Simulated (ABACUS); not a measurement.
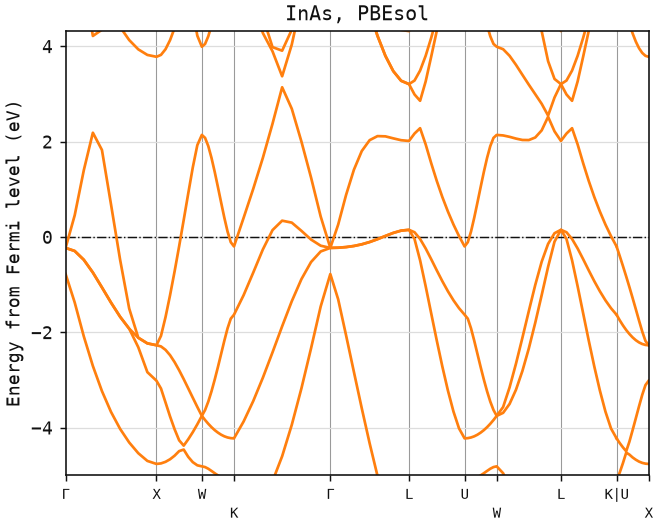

Write a caption that states what the plot shows.

Band structure of rocksalt InAs, space group Fm-3m (No. 225), 2 atoms in the primitive cell (cubic a = 5.755 Å). Computed with ABACUS 3.10.1: PBEsol, PseudoDojo NC SR 0.5 PBE stringent, no spin polarisation, no spin-orbit coupling, 1429 eV cutoff, Fermi-Dirac smearing of 0.05 eV. Energies are counted from the Fermi level.

A metal: 3 bands cross the Fermi level along this path. Bands cross the Fermi level on Γ–X, X–W, W–K, K–Γ, Γ–L, L–U, U–W, W–L and L–K, and not on U–X. At W the nearest levels lie 3.75 eV below and 2.14 eV above the Fermi level.

The density is read from an earlier self-consistent run, whose mesh may be coarse. The potentials were made for another functional. Spin-orbit coupling is left out, which matters for In and As. The usual form of InAs is zincblende. Bands are joined in order of energy, so crossings between the computed points show as kinks or gaps.

Cost: the ABACUS run behind this (2 atoms in its input, one SCF iteration) took 36 s of wall time on 4 MPI ranks of AMD EPYC 7R43 (Zen 3). Command: `OMP_NUM_THREADS=1 mpirun -np 4 abacus > log`. The host was shared with other jobs, which can slow a run.
